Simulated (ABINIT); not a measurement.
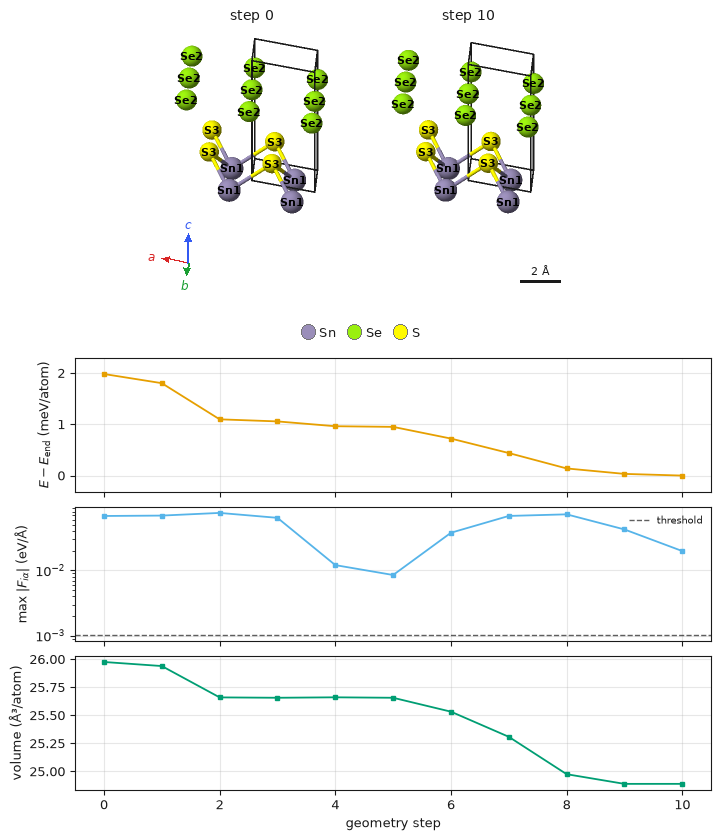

First and last geometry of a relaxation of crystalline SnSeS (set up in P3m1), with the history of the run. Style: ball-and-stick. Shown: the cell of the calculation, repeated 2 × 2 × 1 with one cell outlined, from a free direction.

The run lets cell and atoms move.

Method: Kohn-Sham DFT of a periodic cell, PBEsol, PseudoDojo NC SR PBEsol v0.4.1 standard (ABINIT 10.8.3).

Input file:
```
# Pseudopotentials
pp_dirpath "./"
pseudos "Sn.upf, Se.upf, S.upf"

# Structure
acell 7.105753295 7.1057532949 12.0262643192
rprim
     1.0000000000     0.0000000000     0.0000000000
    -0.5000000000     0.8660254038     0.0000000000
     0.0000000000     0.0000000000     1.0000000000
ntypat 3
znucl 50 34 16
natom 3
typat 1 2 3
chkprim 0
chksymtnons 0
tolsym 1.0e-6
xred
            1/3            2/3   0.0076460600
            0.0            0.0   0.7577104000
            2/3            1/3   0.2346445400

# Plane-wave basis
ecut 43.0
ecutsm 0.5

# k points
kptopt 1
ngkpt 6 6 3
nshiftk 1
shiftk 0.0 0.0 0.0

# Exchange and correlation
ixc -116133

# Bands and occupations
nband 22
occopt 3
tsmear 0.00183747

# SCF cycle
nstep 80
tolvrs 1.0e-12

# Output
iomode 3
prteig 0
prtebands 0
prtwf 0
prtden 0

# Relaxation
ionmov 2
optcell 2
ntime 50
tolmxf 2.0e-5
dilatmx 1.08
```

Run as
```bash
abinit run.abi > log 2>&1
```

### Did the run converge, and what did it change?

The run was cut off at its time limit before it had confirmed the relaxation, so the last structure need not be the relaxed one. The energy falls by 2.0 meV per atom in 10 geometry steps. The largest force component goes from 0.068 to 0.02 eV/Å. The pressure goes from −0.46 to −0.01 GPa. The largest moves relative to the cell, 0.060 Å, are those of Se2 and S3. S3 goes along +c. By element the largest moves are S 0.060 Å, Se 0.060 Å. Sn stays in place. Cell: a = b 3.760 → 3.741 Å (−0.5 %), c 6.364 → 6.162 Å (−3.2 %). Volume −4.2 %. The space group stays P3m1 (No. 156).

| step | E − E(0), meV/atom | largest force component, eV/Å | pressure, GPa | volume, Å³/atom |
| --- | --- | --- | --- | --- |
| 0 | 0.00 | 0.0684 | -0.46 | 25.975 |
| 1 | -0.18 | 0.0694 | -0.38 | 25.939 |
| 2 | -0.88 | 0.0763 | 0.14 | 25.660 |
| 3 | -0.92 | 0.0641 | 0.11 | 25.657 |
| 4 | -1.02 | 0.0121 | -0.07 | 25.661 |
| 5 | -1.03 | 0.0085 | -0.09 | 25.657 |
| 6 | -1.26 | 0.0379 | -0.27 | 25.533 |
| 7 | -1.54 | 0.0685 | -0.36 | 25.309 |
| 8 | -1.84 | 0.0725 | -0.28 | 24.975 |
| 9 | -1.95 | 0.0425 | -0.13 | 24.889 |
| 10 | -1.98 | 0.0198 | -0.01 | 24.889 |

Limits of the set-up: layers or molecules are held without a dispersion correction, so any spacing between them is unreliable.

Time and hardware: the PBEsol cell relaxation behind this (3 atoms in its input) was stopped at its time limit after 25 min of wall time on one thread of AMD EPYC 7R43 (Zen 3). The host was shared with other jobs, which can slow a run.
